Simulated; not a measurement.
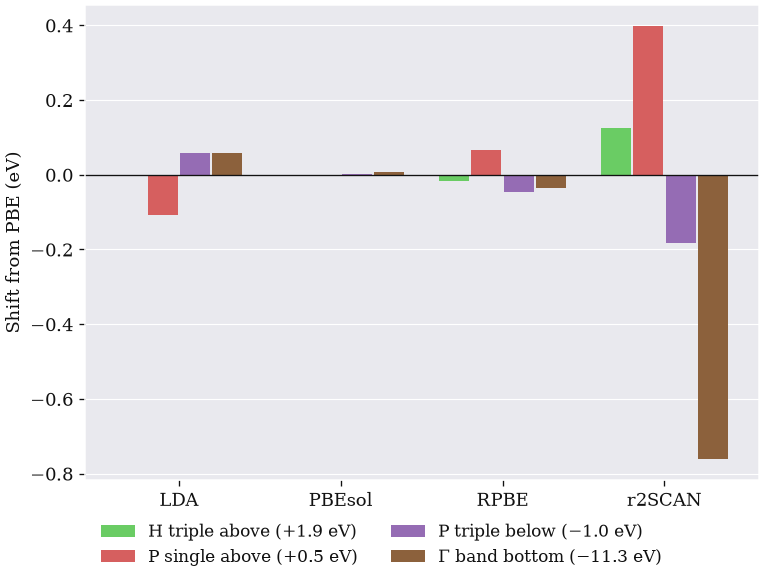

Levels near the Fermi level of bcc Al, space group Im-3m, 1 atom in the primitive cell (cubic a = 3.182 Å), a metal, by five methods on one cell, as shifts from PBE. Each level is counted from the Fermi level of its run and named by k point, degeneracy (spin aside) and side; the legend gives its PBE energy; the band bottom is the lowest valence level above the core-like shells. The cell is at 4 GPa in PBE.

**Which method departs most from PBE, and how?**

r2SCAN: it moves H triple above by +0.12 eV, P single above by +0.40 eV, P triple below by −0.18 eV and Γ band bottom by −0.76 eV. At these levels the other methods stay within 0.11 eV of PBE.

**How does the occupied bandwidth compare?**

The Fermi level lies 11.22 eV (LDA), 11.28 eV (PBE), 11.27 eV (PBEsol), 11.31 eV (RPBE) and 12.04 eV (r2SCAN) above the band bottom.

```csv
method,H triple above (eV),P single above (eV),P triple below (eV),Γ band bottom (eV)
LDA,1.92,0.43,−0.95,−11.22
PBE,1.92,0.54,−1.01,−11.28
PBEsol,1.92,0.54,−1.00,−11.27
RPBE,1.91,0.61,−1.05,−11.31
r2SCAN,2.05,0.94,−1.19,−12.04
```

Settings. LDA: all-electron LAPW, 12×12×12 k mesh, Gaussian smearing of 0.05 eV. PBE: all-electron LAPW, 12×12×12 k mesh, Fermi-Dirac smearing of 0.05 eV. PBEsol: all-electron LAPW, 12×12×12 k mesh, Fermi-Dirac smearing of 0.05 eV. RPBE: all-electron LAPW, 12×12×12 k mesh, Gaussian smearing of 0.02 eV. r2SCAN: all-electron LAPW, 12×12×12 k mesh, Fermi-Dirac smearing of 0.05 eV. No run carries moments or holds spin-orbit coupling.

This isn't the form of Al at room conditions, which is fcc. The meshes or smearings differ, which moves the Fermi levels.

Wall times: PBEsol single point, 1.6 s; LDA single point, 2 s; PBE single point, 2.1 s; RPBE single point, 2.1 s; r2SCAN single point, 2.4 s. They ran on one thread of various Arm Neoverse and Intel Xeon processors. Launch command of the longest: `dft run input.yaml --threads 1 --pin off --max-ram 3072MiB --backend cpu --events-out ev --progress --plain --runs-dir out`. The times give a sense of scale, and aren't a controlled comparison. The hosts were shared, and the program was a development build.
